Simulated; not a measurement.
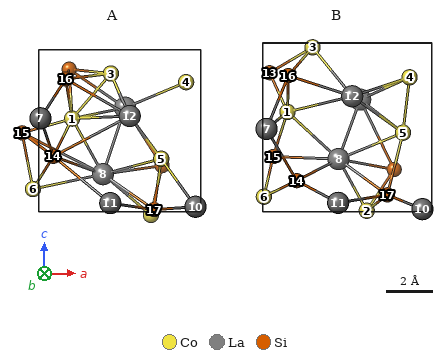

Two geometries of an amorphous cell of composition LaCoSi (coarse preliminary run), drawn at one scale. One is the start of a relaxation, the other its converged end. A ball-and-stick model of the cell of the calculation, seen along the b axis.

Level of theory: DFT PBE, scalar-relativistic, plane waves, PAW. (plane-wave cutoff 420 eV; k-point mesh 1 × 1 × 1; occupations gaussian; smearing width 0.05 eV; collinear spin; cell relaxed at fixed shape; force threshold 0.05 eV/Å; at most 45 steps)

Which one is relaxed?

Answer. Structure A is the relaxed one. The largest move relative to the cell is that of a Si atom, 1.74 Å along [−2 −1 2]. By element the largest moves are Si 1.74 Å, Co 1.60 Å, La 0.97 Å. Cell: a = b = c 7.465 → 7.157 Å (−4.1 %). Volume −11.9 %. Among the contacts that change: La–Si 5.464 → 3.281 Å, Co–Si 2.416 → 4.446 Å, Co–Si 4.099 → 2.246 Å, La–Si 4.812 → 3.010 Å. New bonds form, among them: Co–Co (2.92 → 2.36 Å), Co–Co (3.14 → 2.54 Å), Co–La (3.59 → 2.70 Å), Co–La (3.83 → 2.93 Å). Bonds break, among them: Co–Co (2.33 → 4.05 Å), Co–Co (2.50 → 3.91 Å), Co–Co (2.53 → 3.97 Å). Among the angles between lasting bonds that change: La–Co–Si 175.4° → 89.3°, La–Co–Si 134.8° → 69.2°, La–Si–La 175.3° → 115.3°. After 38 accepted moves (45 points after the start) the energy has fallen by 310 meV per atom. Largest force component: 2.3 eV/Å at the start, 0.033 eV/Å at the end. The pressure goes from −2.57 to 0.00 GPa. The line search rejected the trial steps at points 19, 21, 27, 31, 39, 43 of the run, counted from 0. The SCF was repeated once at an unchanged geometry on a basis and grid sized afresh for the cell, which shifted the energy by 0.5 meV per atom at most. The program noted that the starting moments weren't kept. Cost: 3 min on 8 threads of Arm Neoverse V2, on a shared host, peak memory 0.73 GiB.

Limits of the set-up: the periodic images lie only 7.5 Å apart, so the values are limited by the cell's size.
